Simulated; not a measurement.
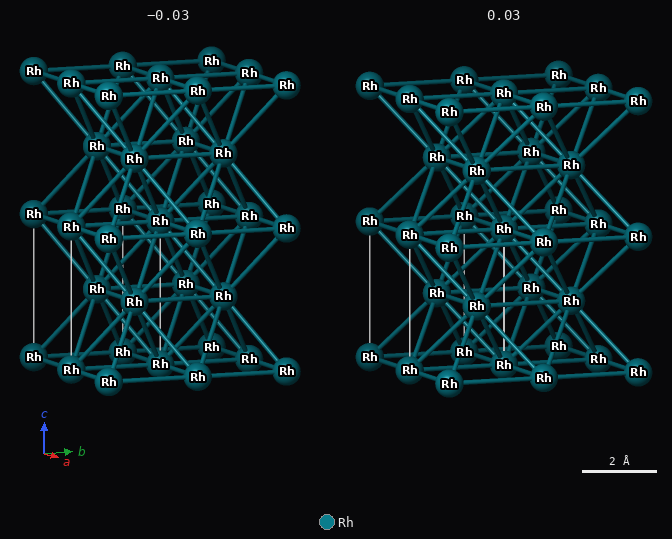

A crystal of Rh (set up in Fm-3m), under biaxial strain in the a–b plane (c relaxed, atoms fixed by symmetry), with energies (extrapolated to zero smearing) counted from the relaxed crystal, which is the row at zero; the cubic crystal is set up in a tetragonal cell with a = a(cubic)/√2 and c = a(cubic). The picture shows the first and the last member. Style: ball-and-stick. Shown: the cell of the calculation, repeated 2 × 2 × 2 with one cell outlined, slightly off an axis.

Computed with an electronic-structure code: DFT PBE, scalar-relativistic, plane waves, PAW. Settings: plane-wave cutoff 420 eV; k-point mesh 20 × 20 × 14; occupations gaussian; smearing width 0.1 eV; no spin polarisation; force threshold 0.008 eV/Å.

| strain | energy (meV/atom) | a (Å) | c (Å) |
| --- | --- | --- | --- |
| −0.03 | 37.14 | 2.627 | 3.935 |
| −0.02 | ? | ? | ? |
| −0.01 | 3.60 | 2.681 | 3.865 |
| 0.0 | 0.00 | 2.708 | 3.830 |
| 0.01 | 4.03 | 2.735 | 3.798 |
| 0.02 | 14.83 | 2.762 | 3.765 |
| 0.03 | 31.63 | 2.789 | 3.731 |

Q: Estimate the missing row from the others, and compare with the calculation.

A: A parabola through three neighbouring rows (−0.03, −0.01, 0.0) gives, with Lagrange weights, (0.3333)(37.14) + (1.0000)(3.60) + (−0.3333)(0.00) = 15.98 meV/atom. The calculation gives 15.68 meV/atom (a = 2.654 Å, c = 3.899 Å). The estimate is 0.30 meV/atom too high. From the first member to the last: Rh–Rh 2.627 → 2.789 Å, Rh–Rh 2.706 → 2.715 Å.

The whole series:

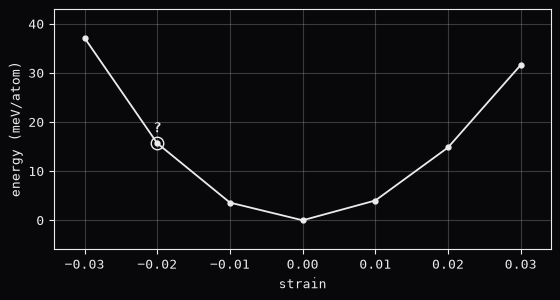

Whether another phase lies lower wasn't checked.

Wall-clock times with 2 atoms in the input, where recorded: PBE single point, 14 s on one thread of Arm Neoverse V1; PBE cell relaxation (6 runs), 52 to 76 s each on one thread of Arm Neoverse V2. Launch command: `dft run input.yaml --threads 1 --pin off --max-ram 2560MiB --backend cpu --events-out ev --progress --plain --runs-dir out`. The times give a sense of scale, and aren't a controlled comparison. The hosts were shared, and the program was a development build.
